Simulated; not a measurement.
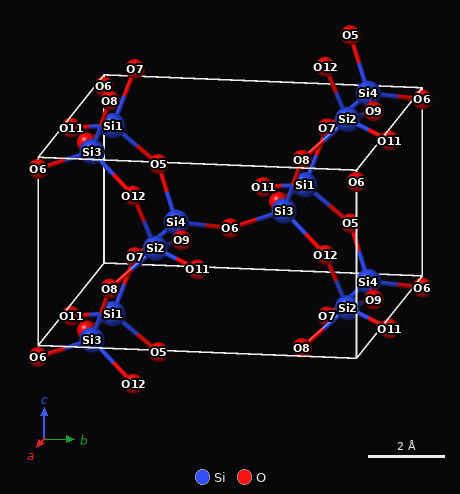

Reference structure: a crystal of SiO2 (set up in Ima2). The picture is a ball-and-stick view of the conventional cell (2 times the calculation's cell), seen slightly off an axis. Lengths and directions refer to the drawn axes.

Theory: DFT r2SCAN, scalar-relativistic, plane waves, PAW. (plane-wave cutoff 500 eV; k-point mesh 6 × 6 × 6; occupations gaussian; smearing width 0.02 eV; no spin polarisation)

Now this is done to it. The crystal is put under a hydrostatic pressure of 1 GPa. Cell and atoms are relaxed at that pressure.

Input
```yaml
crystal:
  lattice:
    - [-4.9017431611, 4.2598879839, 2.543521655]
    - [4.9017431611, -4.2598879839, 2.543521655]
    - [4.9017431611, 4.2598879839, -2.543521655]
  atoms:
    - { symbol: Si, position: [0.8502016474, 0.5923604333, 0.4417899475] }
    - { symbol: Si, position: [0.1505704858, 0.4084116999, 0.5582100525] }
    - { symbol: Si, position: [0.8502016474, 0.9084116999, 0.7578412141] }
    - { symbol: Si, position: [0.1505704858, 0.0923604333, 0.2421587859] }
    - { symbol: O, position: [0.9230070541, 0.7683549662, 0.272048792] }
    - { symbol: O, position: [0.0618791559, 0.0618791559, 0.0] }
    - { symbol: O, position: [0.4963061742, 0.2683549662, 0.3453479121] }
    - { symbol: O, position: [0.4963061742, 0.6509582621, 0.727951208] }
    - { symbol: O, position: [0.124081395, 0.2734544626, 0.3506269324] }
    - { symbol: O, position: [0.9228275302, 0.7734544626, 0.6493730676] }
    - { symbol: O, position: [0.0618791559, 0.5618791559, 0.5] }
    - { symbol: O, position: [0.9230070541, 0.1509582621, 0.6546520879] }
basis:
  ecutwfc: 500
kpoints:
  mp_grid: { grid: [6, 6, 6] }
hamiltonian:
  xc: r2scan
scf:
  occupations: { method: gaussian, width: 0.02 }
output:
  forces: true
  stress: true
  eigenvalues: true
  write_density: true
  write_potential: true
  elf: true
  volumetric_format: npy
relax:
  adjacent_minimum: "off"
  f_tol: 0.008
  max_steps: 50
  cell: { stress_tol: 0.08, p_target: 1.0 }
```

Launched with:
```bash
dft run input.yaml --threads 2 --pin off --max-ram 5120MiB --backend cpu --events-out ev --progress --plain --runs-dir out
```

**Predict the response.**

The drawn cell changes as follows: a 9.836 → 9.919 Å (+0.8 %), b 8.548 → 8.333 Å (−2.5 %), c 5.104 → 4.994 Å (−2.2 %); the volume changes by −3.8 %. The largest moves relative to the cell, 0.13 Å, are those of O5, O7, O8 and O12. O8 goes along [−1 −2 2]. Largest moves by element: O 0.13 Å, Si 0.04 Å. The space group stays Ima2 (No. 46). Energy change: +2.1 meV per atom. Pressure: 0.0 GPa before, 1.0 GPa after. The gap on the k-mesh goes from 6.45 to 6.52 eV.

The changed structure in the same view:

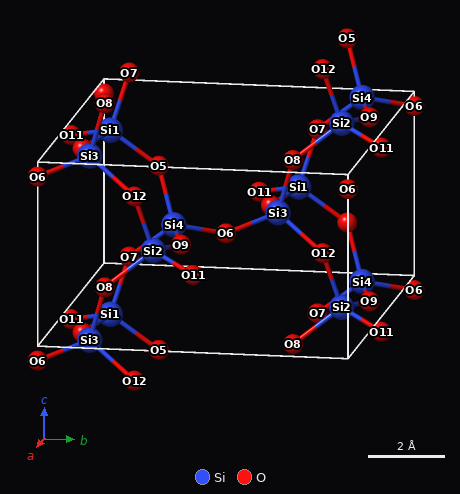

Cost: of two of the runs behind this (inputs of 12 atoms), the shorter took 5.6 min of wall time and the longer 6.7 min, on 2 threads of Arm Neoverse V2 or Intel Xeon Platinum 8259CL (Skylake/Cascade Lake). For example: r2SCAN cell relaxation, 5.6 min. The hosts were shared, and the program was a development build.
